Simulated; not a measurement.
## Single-point calculation of SrTiO3

- system: SrTiO3 (5 atoms in the cell)
- method: DFT, PBE, plane waves, PAW, no spin polarisation

The structure derives from an entry of the Crystallography Open Database. Some settings of this run were made unusual or wrong on purpose.

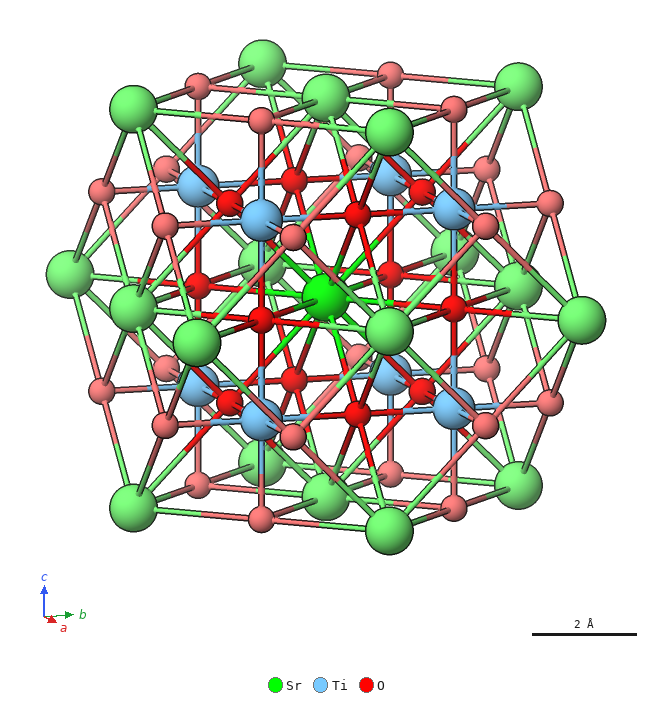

*The structure as given in the input (ball-and-stick view of the cell of the calculation, seen slightly off an axis; neighbours outside the cell are drawn fainter).*

Input
```yaml
crystal:
  lattice:
    - [3.90528, 0.0, 0.0]
    - [0.0, 3.90528, 0.0]
    - [0.0, 0.0, 3.90528]
  atoms:
    - { symbol: Sr, position: [0.5, 0.5, 0.5] }
    - { symbol: Ti, position: [0.0, 0.0, 0.0] }
    - { symbol: O, position: [0.5, 0.0, 0.0] }
    - { symbol: O, position: [0.0, 0.5, 0.0] }
    - { symbol: O, position: [0.0, 0.0, 0.5] }
basis:
  ecutwfc: 420
kpoints:
  mp_grid: { grid: [8, 8, 8] }
hamiltonian:
  xc: pbe
scf:
  occupations: { method: gaussian, width: 0.02 }
  mixing: { algorithm: anderson, beta: 0.95, ndim: 1, preconditioner: none }
  max_iter: 60
output:
  forces: true
  eigenvalues: true
  stress: true
```

Run on 2 threads of INTEL XEON PLATINUM @ 2.10GHz (Emerald Rapids), 24 GiB of memory available, shared host.

Launch command:
```bash
dft run input.yaml --threads 2 --pin off --max-ram 5120MiB --backend cpu --events-out ev --progress --plain --runs-dir out
```

Output
```
Engine: dft, x86_64-unknown-linux-gnu
Pseudopotentials: kind: paw
Pseudopotential: Sr, paw, valence charge 10, recommended cutoff 420 eV (normal), Sr.paw
Pseudopotential: Ti, paw, valence charge 12, recommended cutoff 420 eV (normal), Ti.paw
Pseudopotential: O, paw, valence charge 6, recommended cutoff 420 eV (normal), O.paw
Functional definition: PBE
  parameter kappa = 0.804
  parameter beta = 0.06672455060314922
  exchange = pbe_x(kappa = kappa, mu = beta*pi^2/3)
  correlation = pbe_c(beta = beta)
Crystal: 5 atoms, lattice volume = 59.560 Å³
Basis set: ecut = 420 eV, 1189 PW (Γ), exchange–correlation on 54×54×54 points (8 copies of the dense FFT grid, shifted against one another)
Bands: 25, of which v1, the nominal top of the filled ones, is band 20 counted from 1 (19 counted from 0)
Symmetry: 48 space group operations
Space group: Pm-3m (ITA 221), of the structure as read, at distance tolerance 3.9e-5 Å
k-points: 35 of 512
Non-local potential: Sr, projectors of the file, l = 0: 3, l = 1: 2, l = 2: 2
Non-local potential: Ti, projectors of the file, l = 0: 3, l = 1: 2, l = 2: 3, l = 3: 1
Non-local potential: O, projectors of the file, l = 0: 2, l = 1: 2, l = 2: 1
PAW form: soft (Blöchl's): semilocal exchange-correlation on the pseudo side does not see the compensation charge
PAW one-centre angular grid: Sr, 110 points (default); XC on 64 Gauss nodes
PAW one-centre angular grid: Ti, 590 points (default); XC on 64 Gauss nodes
PAW one-centre angular grid: O, 110 points (default); XC on 64 Gauss nodes
Initial density: superposition of atomic densities (neutral atoms: chi_scale 0, normalization atom), corrected by the library's trained network
Initial wavefunctions: pseudopotential atomic-orbital guess
Functional: x = pbe(κ = 0.804, μ = 0.2195149727645171), c = pbe(β = 0.06672455060314922)
SCF iter   1: F=—  HF=-7754.465438 eV  |F-HF|=—  |Δ(HF+E_count)|=         —  Δρ=2.05e-3  dr2=1.47e-3  ethr=1.77e-3  ⟨swp⟩=7.6  Hψ=4732  notcnv=0
SCF iter   2: F=—  HF=-7754.470456 eV  |F-HF|=—  |Δ(HF+E_count)|=   5.02e-3  Δρ=3.89e-3  dr2=1.18e-2  ethr=3.67e-6  ⟨swp⟩=3.0  Hψ=2228  notcnv=0  defer=35
SCF iter   3: F=—  HF=-7754.497012 eV  |F-HF|=—  |Δ(HF+E_count)|=   2.66e-2  Δρ=1.49e-2  dr2=1.56e-1  ethr=3.67e-6  ⟨swp⟩=3.1  Hψ=2188  notcnv=0  defer=35
SCF iter   4: F=—  HF=-7754.849400 eV  |F-HF|=—  |Δ(HF+E_count)|=   3.52e-1  Δρ=5.15e-2  dr2=1.72e0  ethr=3.67e-6  ⟨swp⟩=4.3  Hψ=3139  notcnv=0  defer=35
SCF iter   5: F=—  HF=-7760.707414 eV  |F-HF|=—  |Δ(HF+E_count)|=    5.86e0  Δρ=3.21e-1  dr2=7.45e1  ethr=3.67e-6  ⟨swp⟩=5.1  Hψ=4001  notcnv=0  defer=35
SCF iter   6: F=—  HF=-7880.790736 eV  |F-HF|=—  |Δ(HF+E_count)|=    1.20e2  Δρ=7.13e-1  dr2=2.84e2  ethr=3.67e-6  ⟨swp⟩=9.6  Hψ=6367  notcnv=0  defer=27
SCF iter   7: F=—  HF=-8194.066543 eV  |F-HF|=—  |Δ(HF+E_count)|=    3.13e2  Δρ=1.59e0  dr2=1.50e3  ethr=3.67e-6  ⟨swp⟩=14.9  Hψ=9088  notcnv=0  defer=57
SCF iter   8: F=—  HF=-9642.096824 eV  |F-HF|=—  |Δ(HF+E_count)|=    1.45e3  Δρ=2.31e0  dr2=3.35e3  ethr=3.67e-6  ⟨swp⟩=26.1  Hψ=17763  notcnv=0  defer=71
SCF iter   9: F=—  HF=-10334.001684 eV  |F-HF|=—  |Δ(HF+E_count)|=    6.92e2  Δρ=3.09e0  dr2=7.60e3  ethr=3.67e-6  ⟨swp⟩=37.2  Hψ=25874  notcnv=6  defer=92
SCF iter  10: F=—  HF=-13991.988671 eV  |F-HF|=—  |Δ(HF+E_count)|=    3.66e3  Δρ=3.13e0  dr2=8.33e3  ethr=3.67e-6  ⟨swp⟩=46.0  Hψ=45468  notcnv=166  defer=133
SCF iter  11: F=—  HF=-11197.630072 eV  |F-HF|=—  |Δ(HF+E_count)|=    2.79e3  Δρ=3.19e0  dr2=9.03e3  ethr=3.67e-6  ⟨swp⟩=40.0  Hψ=33011  notcnv=2  defer=9
SCF iter  12: F=—  HF=-14606.364646 eV  |F-HF|=—  |Δ(HF+E_count)|=    3.41e3  Δρ=3.12e0  dr2=9.41e3  ethr=3.67e-6  ⟨swp⟩=46.0  Hψ=46140  notcnv=328  defer=158
SCF iter  13: F=—  HF=-11554.706908 eV  |F-HF|=—  |Δ(HF+E_count)|=    3.05e3  Δρ=3.07e0  dr2=9.09e3  ethr=3.67e-6  ⟨swp⟩=46.0  Hψ=34294  notcnv=124  defer=155
SCF iter  14: F=—  HF=-14334.265953 eV  |F-HF|=—  |Δ(HF+E_count)|=    2.78e3  Δρ=3.06e0  dr2=9.08e3  ethr=3.67e-6  ⟨swp⟩=46.0  Hψ=44894  notcnv=305  defer=170
SCF iter  15: F=—  HF=-11538.634288 eV  |F-HF|=—  |Δ(HF+E_count)|=    2.80e3  Δρ=3.06e0  dr2=9.06e3  ethr=3.67e-6  ⟨swp⟩=46.0  Hψ=35001  notcnv=137  defer=155
SCF iter  16: F=—  HF=-14319.201439 eV  |F-HF|=—  |Δ(HF+E_count)|=    2.78e3  Δρ=3.06e0  dr2=9.06e3  ethr=3.67e-6  ⟨swp⟩=46.0  Hψ=45127  notcnv=317  defer=169
SCF iter  17: F=—  HF=-11539.291344 eV  |F-HF|=—  |Δ(HF+E_count)|=    2.78e3  Δρ=3.06e0  dr2=9.06e3  ethr=3.67e-6  ⟨swp⟩=46.0  Hψ=34729  notcnv=131  defer=159
SCF iter  18: F=—  HF=-14317.360602 eV  |F-HF|=—  |Δ(HF+E_count)|=    2.78e3  Δρ=3.06e0  dr2=9.06e3  ethr=3.67e-6  ⟨swp⟩=46.0  Hψ=45065  notcnv=292  defer=168
SCF iter  19: F=—  HF=-11539.915412 eV  |F-HF|=—  |Δ(HF+E_count)|=    2.78e3  Δρ=3.06e0  dr2=9.06e3  ethr=3.67e-6  ⟨swp⟩=46.0  Hψ=34712  notcnv=142  defer=161
SCF iter  20: F=—  HF=-14317.648455 eV  |F-HF|=—  |Δ(HF+E_count)|=    2.78e3  Δρ=3.06e0  dr2=9.06e3  ethr=3.67e-6  ⟨swp⟩=46.0  Hψ=45479  notcnv=327  defer=170
SCF iter  21: F=—  HF=-11539.478589 eV  |F-HF|=—  |Δ(HF+E_count)|=    2.78e3  Δρ=3.06e0  dr2=9.06e3  ethr=3.67e-6  ⟨swp⟩=46.0  Hψ=34599  notcnv=144  defer=154
SCF iter  22: F=—  HF=-14317.381264 eV  |F-HF|=—  |Δ(HF+E_count)|=    2.78e3  Δρ=3.06e0  dr2=9.06e3  ethr=3.67e-6  ⟨swp⟩=46.0  Hψ=45388  notcnv=339  defer=167
SCF iter  23: F=—  HF=-11539.122367 eV  |F-HF|=—  |Δ(HF+E_count)|=    2.78e3  Δρ=3.06e0  dr2=9.06e3  ethr=3.67e-6  ⟨swp⟩=46.0  Hψ=34643  notcnv=151  defer=157
SCF iter  24: F=—  HF=-14317.632747 eV  |F-HF|=—  |Δ(HF+E_count)|=    2.78e3  Δρ=3.06e0  dr2=9.06e3  ethr=3.67e-6  ⟨swp⟩=46.0  Hψ=45388  notcnv=342  defer=168
SCF iter  25: F=—  HF=-11538.458483 eV  |F-HF|=—  |Δ(HF+E_count)|=    2.78e3  Δρ=3.06e0  dr2=9.06e3  ethr=3.67e-6  ⟨swp⟩=46.0  Hψ=34907  notcnv=146  defer=157
SCF iter  26: F=—  HF=-14317.454745 eV  |F-HF|=—  |Δ(HF+E_count)|=    2.78e3  Δρ=3.06e0  dr2=9.06e3  ethr=3.67e-6  ⟨swp⟩=46.0  Hψ=45124  notcnv=324  defer=167
SCF iter  27: F=—  HF=-11539.618365 eV  |F-HF|=—  |Δ(HF+E_count)|=    2.78e3  Δρ=3.06e0  dr2=9.06e3  ethr=3.67e-6  ⟨swp⟩=46.0  Hψ=35052  notcnv=132  defer=154
SCF iter  28: F=—  HF=-14317.213864 eV  |F-HF|=—  |Δ(HF+E_count)|=    2.78e3  Δρ=3.06e0  dr2=9.06e3  ethr=3.67e-6  ⟨swp⟩=46.0  Hψ=45910  notcnv=356  defer=169
SCF iter  29: F=—  HF=-11539.073375 eV  |F-HF|=—  |Δ(HF+E_count)|=    2.78e3  Δρ=3.06e0  dr2=9.06e3  ethr=3.67e-6  ⟨swp⟩=46.0  Hψ=34614  notcnv=140  defer=162
SCF iter  30: F=—  HF=-14317.352278 eV  |F-HF|=—  |Δ(HF+E_count)|=    2.78e3  Δρ=3.06e0  dr2=9.06e3  ethr=3.67e-6  ⟨swp⟩=46.0  Hψ=44979  notcnv=318  defer=168
SCF iter  31: F=—  HF=-11538.990019 eV  |F-HF|=—  |Δ(HF+E_count)|=    2.78e3  Δρ=3.06e0  dr2=9.06e3  ethr=3.67e-6  ⟨swp⟩=46.0  Hψ=33944  notcnv=120  defer=160
SCF iter  32: F=—  HF=-14317.649806 eV  |F-HF|=—  |Δ(HF+E_count)|=    2.78e3  Δρ=3.06e0  dr2=9.06e3  ethr=3.67e-6  ⟨swp⟩=46.0  Hψ=45961  notcnv=332  defer=169
SCF iter  33: F=—  HF=-11540.038114 eV  |F-HF|=—  |Δ(HF+E_count)|=    2.78e3  Δρ=3.06e0  dr2=9.06e3  ethr=3.67e-6  ⟨swp⟩=46.0  Hψ=34710  notcnv=137  defer=157
SCF iter  34: F=—  HF=-14316.736231 eV  |F-HF|=—  |Δ(HF+E_count)|=    2.78e3  Δρ=3.06e0  dr2=9.05e3  ethr=3.67e-6  ⟨swp⟩=46.0  Hψ=45898  notcnv=340  defer=167
SCF iter  35: F=—  HF=-11539.005999 eV  |F-HF|=—  |Δ(HF+E_count)|=    2.78e3  Δρ=3.06e0  dr2=9.06e3  ethr=3.67e-6  ⟨swp⟩=46.0  Hψ=34282  notcnv=120  defer=160
SCF iter  36: F=—  HF=-14317.746570 eV  |F-HF|=—  |Δ(HF+E_count)|=    2.78e3  Δρ=3.06e0  dr2=9.06e3  ethr=3.67e-6  ⟨swp⟩=46.0  Hψ=45219  notcnv=320  defer=169
SCF iter  37: F=—  HF=-11539.008928 eV  |F-HF|=—  |Δ(HF+E_count)|=    2.78e3  Δρ=3.06e0  dr2=9.06e3  ethr=3.67e-6  ⟨swp⟩=46.0  Hψ=34776  notcnv=148  defer=159
SCF iter  38: F=—  HF=-14317.581832 eV  |F-HF|=—  |Δ(HF+E_count)|=    2.78e3  Δρ=3.06e0  dr2=9.06e3  ethr=3.67e-6  ⟨swp⟩=46.0  Hψ=44853  notcnv=324  defer=168
SCF iter  39: F=—  HF=-11539.755803 eV  |F-HF|=—  |Δ(HF+E_count)|=    2.78e3  Δρ=3.06e0  dr2=9.06e3  ethr=3.67e-6  ⟨swp⟩=46.0  Hψ=34818  notcnv=134  defer=160
SCF iter  40: F=—  HF=-14317.658571 eV  |F-HF|=—  |Δ(HF+E_count)|=    2.78e3  Δρ=3.06e0  dr2=9.06e3  ethr=2.50e-6  ⟨swp⟩=100.5  Hψ=105181  notcnv=0
Mixer restart at iter 40: flushing history
iteration 40: the SCF's residuals had fallen too slowly under its mixing. It goes on by minimising its free energy, and can end on another state than longer mixing would; under `scf.algorithm: density_mixing` no SCF does so, but by `scf.convergence.dm_fallback`
SCF iter  41: F=—  HF=-11290.890083 eV  |F-HF|=—  |Δ(HF+E_count)|=    3.03e3  Δρ=3.40e0  dr2=9.82e3  ethr=2.50e-6  ⟨swp⟩=9.8  Hψ=24441  notcnv=0
SCF iter  42: F=—  HF=-7861.326138 eV  |F-HF|=—  |Δ(HF+E_count)|=    3.43e3  Δρ=9.12e-1  dr2=4.72e2  ethr=2.50e-6  ⟨swp⟩=27.1  Hψ=46496  notcnv=0
SCF iter  43: F=—  HF=-7758.640073 eV  |F-HF|=—  |Δ(HF+E_count)|=    1.03e2  Δρ=1.45e-1  dr2=1.43e1  ethr=2.50e-6  ⟨swp⟩=34.6  Hψ=37373  notcnv=0
SCF iter  44: F=—  HF=-7754.488650 eV  |F-HF|=—  |Δ(HF+E_count)|=    4.15e0  Δρ=1.21e-2  dr2=7.59e-2  ethr=2.50e-6  ⟨swp⟩=23.3  Hψ=17437  notcnv=0
SCF iter  45: F=—  HF=-7754.472204 eV  |F-HF|=—  |Δ(HF+E_count)|=   1.64e-2  Δρ=5.66e-3  dr2=1.24e-2  ethr=2.50e-6  ⟨swp⟩=12.4  Hψ=11450  notcnv=0
SCF iter  46: F=—  HF=-7754.469041 eV  |F-HF|=—  |Δ(HF+E_count)|=   3.16e-3  Δρ=1.30e-3  dr2=1.39e-3  ethr=2.50e-6  ⟨swp⟩=12.0  Hψ=10383  notcnv=0
SCF iter  47: F=—  HF=-7754.468600 eV  |F-HF|=—  |Δ(HF+E_count)|=   4.41e-4  Δρ=7.74e-4  dr2=2.95e-4  ethr=2.50e-6  ⟨swp⟩=9.7  Hψ=8137  notcnv=0
SCF iter  48: F=—  HF=-7754.468536 eV  |F-HF|=—  |Δ(HF+E_count)|=   6.38e-5  Δρ=9.58e-5  dr2=5.02e-6  ethr=7.37e-7  ⟨swp⟩=8.2  Hψ=6419  notcnv=0
SCF iter  49: F=-7754.468534 eV  HF=-7754.468534 eV  |F-HF|=3.46e-8  |Δ(HF+E_count)|=   1.80e-6  Δρ=6.83e-6  dr2=3.62e-8  ethr=2.50e-10  ⟨swp⟩=15.9  Hψ=8962  notcnv=0
SCF 1 converged in 49 iterations: F = -7754.468534 eV  dr2 = 3.62e-8
  greatest PAW one-centre occupation: 0.999 electrons in one spin orbital (limit 2), on the Ti atom at site 1 (counted from 0), in its partial waves of l = 0
```

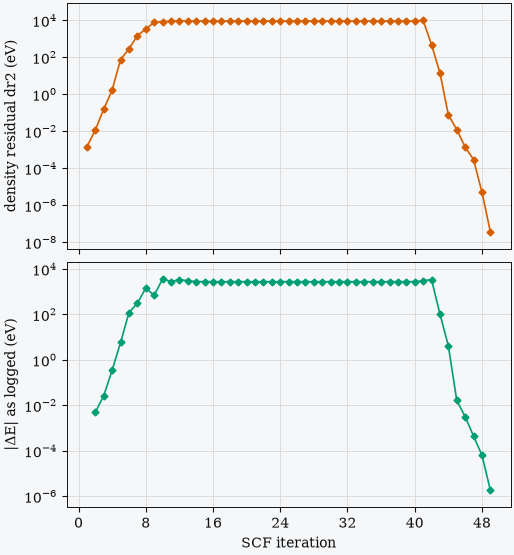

*Convergence of the self-consistent field: density residual dr2 and size of the energy change against the SCF iteration.*

The residual lingers near 9 × 10³ from about step 8 to 41 before it falls again.

```
SCF converged after 49 iterations
Free energy (F): -7754.468534 eV
Harris-Foulkes:  -7754.468534 eV  (|F-HF|=3.46e-8)
Internal energy: -7754.468534 eV  (E = F + TS)
E sigma→0 (E₀):  -7754.468534 eV
Fermi energy:    10.934368 eV
--- Per-component energies (eV) ---
  E_band       = -204.884912
  E_kinetic    = 1048.532020
  E_local      = -2384.458701  (includes V_loc(G=0)·N_el)
  E_nonlocal   = 348.033137
  E_hartree    = 834.942492
  E_xc         = -496.675946
  E_vxc        = -572.532441  (∫ρ·V_xc dr)
  E_paw        = -4213.754169  (= ΣΔE_a)
  E_vpaw       = -314.342426  (= ΣTr[D̂ρ^β])
  E_aug_tail   = 0.007572  (compensation charges beyond the density's cutoff)
  E_ewald      = -2891.094941
  E_smearing   = -0.000000  (= −TS)
  E_closure    = -0.000000  (closes the sum)
  Σ components = -7754.468534   (vs F -7754.468534, Δ=0.00e0)
--- Forces (eV/Å), atoms counted from 1 ---
  atom   1  Sr    -0.00000000    -0.00000000     0.00000000
  atom   2  Ti     0.00000000     0.00000000    -0.00000000
  atom   3  O      0.00000000     0.00000000    -0.00000000
  atom   4  O     -0.00000000     0.00000000    -0.00000000
  atom   5  O     -0.00000000    -0.00000000    -0.00000000
  max |Σ_I F_I| component: 1.47e-29 eV/Å
--- Stress (GPa, compression-positive) ---
        4.283748      -0.000000       0.000000
       -0.000000       4.283748       0.000000
        0.000000       0.000000       4.283748
  P = ⅓ Tr σ = 4.2837 GPa (42.837 kbar)
--- Band table (eV; the first three rows and the last of 35) ---
  k-point 0: bands = ["-46.4018", "-22.7229", "-22.6641", "-22.6641", "-22.6641", "-7.4258", "-6.4433", "-6.4433", "-4.7187", "-4.7187", "-4.7187", "7.1796", "7.1796", "7.1796", "8.8187", "8.8187", "8.8187", "9.6456", "9.6456", "9.6456", "11.8777", "11.8777", "11.8777", "14.3372", "14.3372"]
  k-point 1: bands = ["-46.4016", "-22.7462", "-22.6637", "-22.6637", "-22.6476", "-7.4306", "-6.4471", "-6.4376", "-4.7118", "-4.7118", "-4.6150", "6.9759", "7.1691", "7.1691", "8.6175", "8.6175", "8.6832", "9.1717", "9.5473", "9.5473", "11.9009", "12.2266", "12.2266", "14.3407", "14.8020"]
  k-point 2: bands = ["-46.4011", "-22.7861", "-22.6626", "-22.6626", "-22.6241", "-7.4918", "-6.4237", "-6.3662", "-4.6950", "-4.6950", "-4.3971", "6.4628", "7.1495", "7.1495", "8.1854", "8.1854", "8.3293", "8.3859", "9.4040", "9.4040", "11.9584", "12.9330", "12.9330", "14.3463", "15.6420"]
  k-point 34: bands = ["-46.3979", "-22.7284", "-22.7284", "-22.7284", "-22.6617", "-6.0799", "-6.0799", "-6.0799", "-4.9846", "-4.9846", "-4.9846", "5.3726", "5.8319", "5.8319", "6.2699", "6.2699", "6.2699", "9.9910", "9.9910", "9.9910", "14.4791", "14.4791", "14.4791", "16.9686", "16.9686"]
```

What the run reported

| quantity | value |
| --- | --- |
| outcome | converged |
| space group (tolerance 0.01 Å) | Pm-3m (221) |
| electrons treated | 40 |
| free energy | −7754.4685 eV |
| Fermi energy | 10.934 eV |
| gap on the k-point mesh | 1.89 eV |
| pressure | 4.28 GPa |
| largest force (length of the vector) | under 0.001 eV/Å |
| wall time | 44 s (CPU time 88 s) |
| peak memory | 0.49 GiB |

Notes

The input was spoiled on purpose: mixing far too strong (`scf.mixing`). It hardly changed the energy here: the run converged to that of the sound run within 1 meV per atom.
